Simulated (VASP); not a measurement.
Run report: GaP, geometry relaxation (part 2 of 3)

GaP (R-3m, 4 atoms in the cell); Kohn-Sham DFT of a periodic cell, PBEsol, VASP PAW PBE potentials, recommended, no spin polarisation (VASP 6.6.1); cutoff 300 eV, 9×9×9 k-mesh, Gaussian smearing of 0.02 eV. The structure derives from a Materials Project entry.

Geometry of the input (Å; fractional positions):
```
1.9430  1.1218  6.4308
-1.9430  1.1218  6.4308
0.0000  -2.2436  6.4308
Ga 0.4354  0.4354  0.4354
Ga 0.5646  0.5646  0.5646
P  0.0574  0.0574  0.0574
P  0.9426  0.9426  0.9426
```

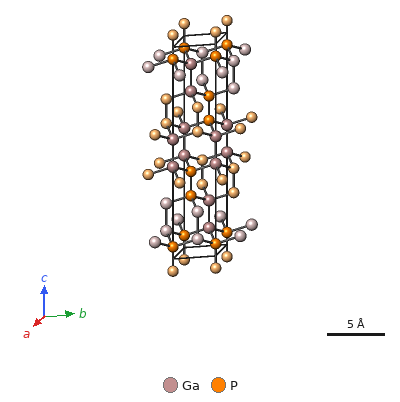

Fig. 1: The starting structure (ball-and-stick view of the cell 3 times as large as that of the calculation, set on its symmetry axes, seen slightly off an axis; neighbours outside the cell are drawn fainter).

### Parts of OUTCAR, continued
```
   k-points           NKPTS =     85   k-points in BZ     NKDIM =     85   number of bands    NBANDS=     22
   number of dos      NEDOS =    301   number of ions     NIONS =      4
   total plane-waves  NPLWV =  64000
   dimension x,y,z NGX =    40 NGY =   40 NGZ =   40
   dimension x,y,z NGXF=    80 NGYF=   80 NGZF=   80
   ions per type =               2   2
   NGX,Y,Z   is equivalent  to a cutoff of   9.76,  9.76,  9.76 a.u.
   NGXF,Y,Z  is equivalent  to a cutoff of  19.53, 19.53, 19.53 a.u.
 SYSTEM =  GaP
   PREC   = accura    normal or accurate (medium, high low for compatibility)
   ISTART =      0    job   : 0-new  1-cont  2-samecut
   ICHARG =      2    charge: 1-file 2-atom 10-const
   ISPIN  =      1    spin polarized calculation?
   LNONCOLLINEAR =      F non collinear calculations
   LSORBIT =      F    spin-orbit coupling
   LASPH  =      T    aspherical Exc in radial PAW
   ENCUT  =  300.0 eV  22.05 Ry    4.70 a.u.   9.62  9.62  9.62*2*pi/ulx,y,z
   NELM   =     60;   NELMIN=  2; NELMDL= -5     # of ELM steps
   EDIFF  = 0.1E-06   stopping-criterion for ELM
   LREAL  =      F    real-space projection
   EDIFFG = -.5E-02   stopping-criterion for IOM
   NSW    =     90    number of steps for IOM
   IBRION =      2    ionic relax: 0-MD 1-quasi-New 2-CG
   NFREE  =      1    steps in history (QN), initial steepest desc. (CG)
   ISIF   =      3    stress and relaxation
   ISYM   =      2    0-nonsym 1-usesym 2-fastsym
   POTIM  = 0.5000    time-step for ionic-motion
   TEBEG  =    0.0;   TEEND  =   0.0 temperature during run
   PSTRESS=    0.0 pullay stress
   NELECT =      36.0000    total number of electrons
   NUPDOWN=      -1.0000    fix difference up-down
   EMIN   =  10.00;   EMAX   =-10.00  energy-range for DOS
   EFERMI =   0.00;   METHOD = LEGACY
   ISMEAR =     0;   SIGMA  =   0.02  broadening in eV -4-tet -1-fermi 0-gaus
   EFERMI_NEDOS =   21; number of points for ismear=-14 and -15
   IALGO  =     38    algorithm
   IMIX   =      4    mixing-type and parameters
     AMIX     =   0.40;   BMIX     =  1.00
     AMIX_MAG =   1.60;   BMIX_MAG =  1.00
  volume/ion in A,a.u.               =      21.03       141.89
  Fermi-wavevector in a.u.,A,eV,Ry     =   1.233785  2.331515 20.711129  1.522225
  Thomas-Fermi vector in A             =   2.368501
   LORBIT       =      0    0 simple, 1 ext, 2 COOP (PROOUT), +10 PAW based schemes
   GGA     = PS    functional components
   LHFCALC =     F    Hartree Fock is set to
   AEXX    =    0.0000 exact exchange contribution
   IVDW    =     0    specifies the selected vdW correction
   LEPSILON=     F    determine dielectric tensor
   LRPA    =     F    only Hartree local field effects (RPA)
 conjugate gradient relaxation of ions
 non-spin polarized calculation
 Gauss-broadening in eV      SIGMA  =   0.02
  energy-cutoff  :      300.00
  volume of cell :       84.10
 maximum number of plane-waves:      1023
   NGX = 19   NGY = 19   NGZ = 19

--------------------------------------- Ionic step        1  -------------------------------------------

 number of electron      36.0000033 magnetization

 Free energy of the ion-electron system (eV)
  ---------------------------------------------------
  ext. energy  EPLUGINS =         0.00000000
  ---------------------------------------------------
  free energy    TOTEN  =       -19.29790044 eV

  energy without entropy =      -19.29790044  energy(sigma->0) =      -19.29790044

 E-fermi :   4.6265     XC(G=0):  -9.8542     alpha+bet :-10.4665

 val. band max:        4.5277918375   @ k =   0.0000   0.0000   0.0000
 cond. band min:       5.3784740321   @ k =  -0.4444  -0.4444   0.1111
 fundamental gap:      0.8506821946
 Fermi energy:         4.6265058975

 k-point     1 :       0.0000    0.0000    0.0000
  band No.  band energies     occupation
      1     -10.2023      2.00000
      2     -10.0748      2.00000
      3     -10.0748      2.00000
      4     -10.0610      2.00000
      5     -10.0610      2.00000
      6     -10.0088      2.00000
      7     -10.0088      2.00000
      8      -9.8873      2.00000
      9      -9.8873      2.00000
     10      -9.8773      2.00000
     11      -8.6162      2.00000
     12      -5.9031      2.00000
     13      -2.6685      2.00000
     14       2.7262      2.00000
     15       2.7262      2.00000
     16       4.2660      2.00000
     17       4.5278      2.00000
     18       4.5278      2.00000
     19       5.5551      0.00000
     20       5.9730      0.00000
     21       7.2339      0.00000
     22       8.1515      0.00000

 k-point     2 :       0.1111    0.0000    0.0000
  band No.  band energies     occupation
      1     -10.1996      2.00000
      2     -10.0901      2.00000
      3     -10.0733      2.00000
      4     -10.0683      2.00000
      5     -10.0558      2.00000
      6     -10.0110      2.00000
      7     -10.0057      2.00000
      8      -9.8939      2.00000
      9      -9.8880      2.00000
     10      -9.8637      2.00000
     11      -8.4911      2.00000
     12      -5.7897      2.00000
     13      -2.5865      2.00000
     14       1.8987      2.00000
     15       2.5672      2.00000
     16       3.3285      2.00000
     17       4.0440      2.00000
     18       4.2155      2.00000
     19       6.3176      0.00000
     20       6.6072      0.00000
     21       7.4124      0.00000
     22       8.3091      0.00000

 k-point     3 :       0.2222    0.0000    0.0000
  band No.  band energies     occupation
      1     -10.1939      2.00000
      2     -10.1239      2.00000
      3     -10.0843      2.00000
      4     -10.0704      2.00000
      5     -10.0427      2.00000
      6     -10.0169      2.00000
      7      -9.9971      2.00000
      8      -9.9010      2.00000
      9      -9.8897      2.00000
     10      -9.8404      2.00000
     11      -8.1462      2.00000
     12      -5.4647      2.00000
     13      -2.4179      2.00000
     14       0.6433      2.00000
     15       1.6341      2.00000
     16       2.2202      2.00000
     17       3.4363      2.00000
     18       3.6152      2.00000
     19       6.6913      0.00000
     20       7.0884      0.00000
     21       7.3021      0.00000
     22       9.2947      0.00000

 k-point     4 :       0.3333   -0.0000    0.0000
  band No.  band energies     occupation
      1     -10.1896      2.00000
      2     -10.1559      2.00000
      3     -10.0986      2.00000
      4     -10.0684      2.00000
      5     -10.0280      2.00000
      6     -10.0240      2.00000
      7      -9.9859      2.00000
      8      -9.9067      2.00000
      9      -9.8918      2.00000
     10      -9.8186      2.00000
     11      -7.6758      2.00000
     12      -5.0002      2.00000
     13      -2.4447      2.00000
     14      -0.0660      2.00000
     15       0.1321      2.00000
     16       1.8922      2.00000
     17       2.6281      2.00000
     18       3.0975      2.00000
     19       6.3067      0.00000
     20       7.1183      0.00000
     21       7.7740      0.00000
     22       9.2450      0.00000

 k-point     5 :       0.4444    0.0000    0.0000
  band No.  band energies     occupation
      1     -10.1891      2.00000
      2     -10.1734      2.00000
      3     -10.1058      2.00000
      4     -10.0675      2.00000
      5     -10.0288      2.00000
      6     -10.0183      2.00000
      7      -9.9777      2.00000
      8      -9.9101      2.00000
      9      -9.8932      2.00000
     10      -9.8057      2.00000
     11      -7.2873      2.00000
     12      -4.6199      2.00000
     13      -2.6826      2.00000
     14      -0.8984      2.00000
     15      -0.0086      2.00000
     16       1.7051      2.00000
     17       1.9417      2.00000
     18       2.8123      2.00000
     19       6.0825      0.00000
     20       7.1503      0.00000
     21       8.0621      0.00000
     22       8.9626      0.00000

 [... the levels of 18 k-points are left out ...]

 k-point    24 :       0.4444    0.4444    0.0000
  band No.  band energies     occupation
      1     -10.1890      2.00000
      2     -10.1431      2.00000
      3     -10.1277      2.00000
      4     -10.0728      2.00000
      5     -10.0290      2.00000
      6     -10.0171      2.00000
      7      -9.9781      2.00000
      8      -9.9252      2.00000
      9      -9.8882      2.00000
     10      -9.8063      2.00000
     11      -7.2428      2.00000
     12      -4.6210      2.00000
     13      -2.4703      2.00000
     14      -2.0073      2.00000
     15       0.6819      2.00000
     16       1.4442      2.00000
     17       3.3377      2.00000
     18       3.8974      2.00000
     19       5.4256      0.00000
     20       5.9059      0.00000
     21       6.2063      0.00000
     22       8.5013      0.00000

 [... further k-points ...]

------------------------ aborting loop because EDIFF is reached ----------------------------------------

  FORCE on cell =-STRESS in cart. coord.  units (eV):
  Direction    XX          YY          ZZ          XY          YZ          ZX
  --------------------------------------------------------------------------------------
  -------------------------------------------------------------------------------------
  Total       -1.6459066     -1.6459066     -1.4347959      0.0000000      0.0000000      0.0000000
  in kB      -31.3550200    -31.3550198    -27.3332958      0.0000000      0.0000000      0.0000000
  external PRESSURE =     -30.0144452 kB  Pullay stress =       0.0000000 kB

 VOLUME and BASIS-vectors are now :
 -----------------------------------------------------------------------------
  energy-cutoff  :      300.00
  volume of cell :       84.10
      direct lattice vectors                 reciprocal lattice vectors
     1.943015180  1.121800330  6.430810100     0.257332009  0.148570705  0.051833801
    -1.943015180  1.121800330  6.430810100    -0.257332009  0.148570705  0.051833801
     0.000000000 -2.243600670  6.430810100     0.000000000 -0.297141410  0.051833801

 POSITION                                       TOTAL-FORCE (eV/Angst)
 -----------------------------------------------------------------------------------
      0.00000     -0.00000      8.39938         0.000000     -0.000000      0.049627
      0.00000     -0.00000     10.89305         0.000000      0.000000     -0.049627
      0.00000     -0.00000      1.10717         0.000000     -0.000000      0.098071
      0.00000     -0.00000     18.18526         0.000000      0.000000     -0.098071
 -----------------------------------------------------------------------------------
    total drift:                                0.000000     -0.000000      0.000000

  FREE ENERGIE OF THE ION-ELECTRON SYSTEM (eV)
  ---------------------------------------------------
  free  energy   TOTEN  =       -19.2979004350 eV

  energy  without entropy=      -19.2979004350  energy(sigma->0) =      -19.29790044

--------------------------------------- Ionic step        2  -------------------------------------------

 number of electron      35.9999990 magnetization

------------------------ aborting loop because EDIFF is reached ----------------------------------------

  FORCE on cell =-STRESS in cart. coord.  units (eV):
  Direction    XX          YY          ZZ          XY          YZ          ZX
  --------------------------------------------------------------------------------------
  -------------------------------------------------------------------------------------
  Total        0.5999283      0.5999283      0.7809676      0.0000000     -0.0000000      0.0000000
  in kB       12.1059215     12.1059215     15.7591039      0.0000000     -0.0000000      0.0000000
  external PRESSURE =      13.3236490 kB  Pullay stress =       0.0000000 kB

 VOLUME and BASIS-vectors are now :
 -----------------------------------------------------------------------------
  energy-cutoff  :      300.00
  volume of cell :       79.40
      direct lattice vectors                 reciprocal lattice vectors
     1.904444918  1.099531779  6.319527568     0.262543692  0.151579672  0.052746559
    -1.904444918  1.099531779  6.319527568    -0.262543692  0.151579672  0.052746559
     0.000000000 -2.199063568  6.319527568     0.000000000 -0.303159344  0.052746559

 POSITION                                       TOTAL-FORCE (eV/Angst)
 -----------------------------------------------------------------------------------
      0.00000     -0.00000      8.25639         0.000000     -0.000000      0.114220
      0.00000     -0.00000     10.70219         0.000000      0.000000     -0.114220
      0.00000     -0.00000      1.09266         0.000000     -0.000000      0.108632
      0.00000     -0.00000     17.86592         0.000000      0.000000     -0.108632
 -----------------------------------------------------------------------------------
    total drift:                               -0.000000     -0.000000      0.000000

  FREE ENERGIE OF THE ION-ELECTRON SYSTEM (eV)
  ---------------------------------------------------
  free  energy   TOTEN  =       -19.3271778653 eV

  energy  without entropy=      -19.3271778653  energy(sigma->0) =      -19.32717787

--------------------------------------- Ionic step        3  -------------------------------------------

 number of electron      36.0000003 magnetization

------------------------ aborting loop because EDIFF is reached ----------------------------------------

  FORCE on cell =-STRESS in cart. coord.  units (eV):
  Direction    XX          YY          ZZ          XY          YZ          ZX
  --------------------------------------------------------------------------------------
  -------------------------------------------------------------------------------------
  Total       -0.0404051     -0.0404051      0.1601534      0.0000000     -0.0000000      0.0000000
  in kB       -0.8027843     -0.8027843      3.1819884      0.0000000     -0.0000000      0.0000000
  external PRESSURE =       0.5254733 kB  Pullay stress =       0.0000000 kB

 VOLUME and BASIS-vectors are now :
 -----------------------------------------------------------------------------
  energy-cutoff  :      300.00
  volume of cell :       80.64
      direct lattice vectors                 reciprocal lattice vectors
     1.914765805  1.105490546  6.349305287     0.261128540  0.150762634  0.052499182
    -1.914765805  1.105490546  6.349305287    -0.261128540  0.150762634  0.052499182
     0.000000000 -2.210981102  6.349305287     0.000000000 -0.301525267  0.052499182

 POSITION                                       TOTAL-FORCE (eV/Angst)
 -----------------------------------------------------------------------------------
      0.00000     -0.00000      8.29465         0.000000     -0.000000      0.096512
      0.00000     -0.00000     10.75327         0.000000      0.000000     -0.096512
      0.00000     -0.00000      1.09654         0.000000     -0.000000      0.108538
      0.00000     -0.00000     17.95138         0.000000      0.000000     -0.108538
 -----------------------------------------------------------------------------------
    total drift:                                0.000000     -0.000000      0.000000

  FREE ENERGIE OF THE ION-ELECTRON SYSTEM (eV)
  ---------------------------------------------------
  free  energy   TOTEN  =       -19.3319729836 eV

  energy  without entropy=      -19.3319729836  energy(sigma->0) =      -19.33197298
```

The PBEsol cell relaxation behind this (4 atoms in its input) took 7.9 min on one MPI rank of Intel Xeon Platinum 8375C (Ice Lake). Launch command: `mpirun -np 1 vasp_std > vasp.out`. The host was shared with other jobs.
